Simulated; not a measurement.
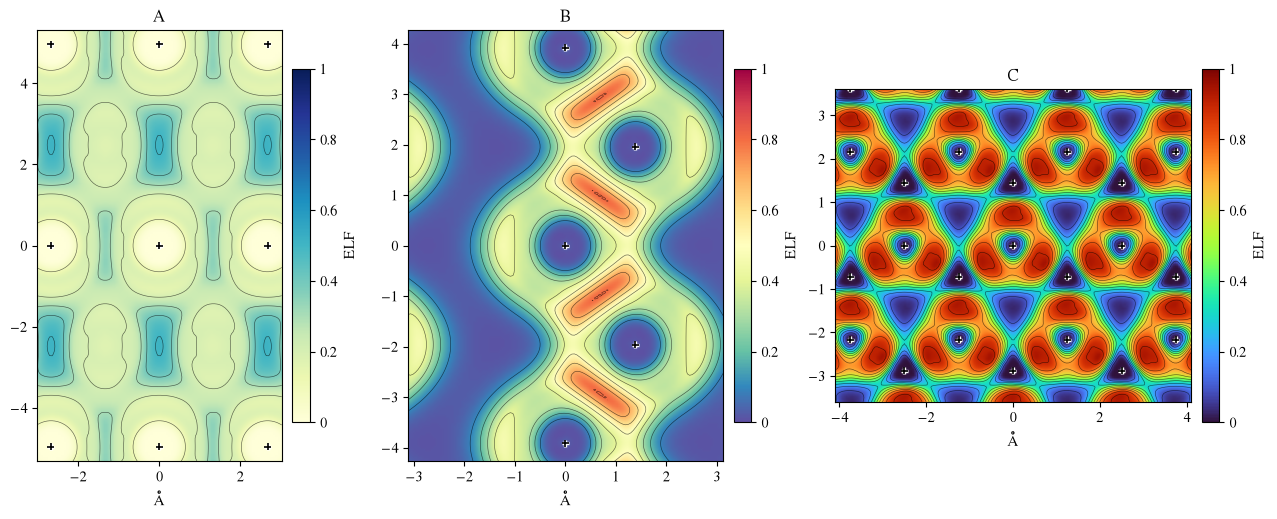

The ELF of 3 systems, each on a plane through atoms (crosses mark nuclei in the plane).

All numbers below come from Kohn-Sham DFT of a periodic cell, PBE0, built-in PAW.

System 1: Ge, the (110) plane of the conventional cell. Space group Fd-3m; computed pressure about 6 GPa in this cell.

```cif
data_structure
_symmetry_space_group_name_H-M 'P 1'
_symmetry_Int_Tables_number 1
_cell_length_a 5.5423
_cell_length_b 5.5423
_cell_length_c 5.5423
_cell_angle_alpha 90.000
_cell_angle_beta 90.000
_cell_angle_gamma 90.000
_cell_volume 170.25
loop_
_atom_site_label
_atom_site_type_symbol
_atom_site_fract_x
_atom_site_fract_y
_atom_site_fract_z
_atom_site_occupancy
Ge1 Ge 0.25000 0.25000 0.25000 1
Ge2 Ge 0.75000 0.75000 0.25000 1
Ge3 Ge 0.75000 0.25000 0.75000 1
Ge4 Ge 0.25000 0.75000 0.75000 1
Ge5 Ge 0.00000 0.00000 0.00000 1
Ge6 Ge 0.50000 0.50000 0.00000 1
Ge7 Ge 0.50000 0.00000 0.50000 1
Ge8 Ge 0.00000 0.50000 0.50000 1
```

System 2: BN, the (001) plane of the conventional cell. Space group R3m; a cell that goes back to a database of computed crystals (as listed there, or changed since), not necessarily the ambient phase.

```
CELL_PARAMETERS angstrom
2.50224 0.00000 0.00000
-1.25112 2.16701 0.00000
0.00000 0.00000 10.11880
ATOMIC_POSITIONS crystal
N 0.66667 0.33333 0.00057
N 0.33333 0.66667 0.33390
N 0.00000 0.00000 0.66724
B 0.00000 0.00000 0.00033
B 0.66667 0.33333 0.33366
B 0.33333 0.66667 0.66700
```

System 3: Zn, the (100) plane of the conventional cell. Space group P6₃/mmc.

```xyz
2
Lattice="2.6700 0.0000 0.0000 -1.3350 2.3123 0.0000 0.0000 0.0000 4.9660" Properties=species:S:1:pos:R:3 pbc="T T T"
Zn    1.3350    0.7708    3.7245
Zn    0.0000    1.5415    1.2415
```

**Which map belongs to which system?**

Panel A is system 3, Zn: the plane holds Zn. Zn–Zn (2.67 Å): the ELF is about 0.35 at the midpoint. Panel B is system 1, Ge: the plane holds Ge. Ge–Ge (2.40 Å): the ELF peaks at about 0.80 between the atoms: localised, covalent bonding. Panel C is system 2, BN: the plane holds N and B. B–N (1.44 Å): the ELF peaks at about 0.95 between the atoms; a shared but strongly polarised pair.

Wall-clock times with 2 atoms in the input: PBE0 single point (2 runs), 23 to 25 s each on one NVIDIA H100 GPU, with 2 threads of AMD EPYC 7R13 (Zen 3); PBE0 band structure, 57 s on 2 threads of Arm Neoverse V2. Launch command of the longest: `dft run input.yaml --threads 2 --pin off --max-ram 5632MiB --backend cpu --events-out ev --progress --plain --runs-dir out`. Each time covers all that its run computed. The hosts were shared with other jobs. The program was a development build.
